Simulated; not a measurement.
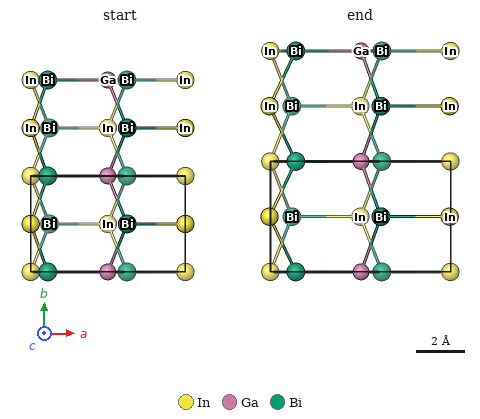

The structure of crystalline In$_{3}$GaBi$_{4}$ (a generated structure, set up in Pm) (coarse preliminary run) before (left) and after (right) a relaxation, at one scale.

The picture is a ball-and-stick view of the cell of the calculation, repeated 1 × 2 × 1 with one cell outlined, seen along the c axis.

Case: Al → In, N → Bi on all its sites, cell and atoms relaxed.

Level of theory: DFT PBEsol, scalar-relativistic, plane waves, PAW.

Input
```yaml
crystal:
  lattice:
    - [6.536554963, 0.0, 0.0001490379]
    - [0.0, 4.0567608642, 0.0]
    - [-0.004194377, 0.0, 7.0220379522]
  atoms:
    - { symbol: In, position: [0.5002300429, 0.5, 0.1673295651] }
    - { symbol: In, position: [0.0009207023, 0.5, 0.834805594] }
    - { symbol: In, position: [0.0010880656, 0.0, 0.3316926345] }
    - { symbol: Ga, position: [0.499421714, 0.0, 0.6662009014] }
    - { symbol: Bi, position: [0.1111724728, 0.0, 0.6663292515] }
    - { symbol: Bi, position: [0.1224543247, 0.5, 0.1671578647] }
    - { symbol: Bi, position: [0.6251234802, 0.5, 0.8401923542] }
    - { symbol: Bi, position: [0.6231881976, 0.0, 0.3262928346] }
basis:
  ecutwfc: 420
kpoints:
  mp_grid: { grid: [4, 6, 4] }
hamiltonian:
  xc: pbesol
scf:
  occupations: { method: gaussian, width: 0.1 }
output:
  forces: true
  stress: true
  eigenvalues: true
relax:
  adjacent_minimum: "off"
  f_tol: 0.05
  max_steps: 60
  cell: { stress_tol: 0.5 }
```

Command:
```bash
dft run input.yaml --threads 2 --pin off --max-ram 5120MiB --backend cpu --events-out ev --progress --plain --runs-dir out
```

Q: Describe what moved and what it gained.

A: The largest move relative to the cell is that of Bi5, 0.23 Å roughly along +a. By element the largest moves are Bi 0.23 Å, In 0.07 Å, Ga 0.02 Å. The volume changes by +54.4 %, with a 6.537 → 7.614 Å (+16.5 %), b 4.057 → 4.671 Å (+15.1 %), c 7.022 → 8.083 Å (+15.1 %). Some distances before and after: In1–Bi7 2.438 → 2.920 Å, In2–Bi7 2.457 → 2.908 Å, In1–Bi8 2.451 → 2.899 Å, In2–Bi5 2.456 → 2.885 Å. Among the angles between lasting bonds that change: Ga4–Bi7–Ga4 108.1° → 114.7°, Bi7–Ga4–Bi7 108.1° → 114.7°, In2–Bi5–In3 112.0° → 105.5°. The space group stays Pm (No. 6). Over 6 accepted moves (8 points after the start) the energy falls by 1392 meV per atom. The largest force component goes from 3.3 to 0.036 eV/Å. The pressure goes from 49.62 to 0.39 GPa. At 2 points the geometry stayed and the basis and grid were re-selected for the new cell (energy shift of 26.5 meV per atom at most each time). Cost: 6.6 min on 2 threads of Arm Neoverse V1, on a shared host, peak memory 0.91 GiB.
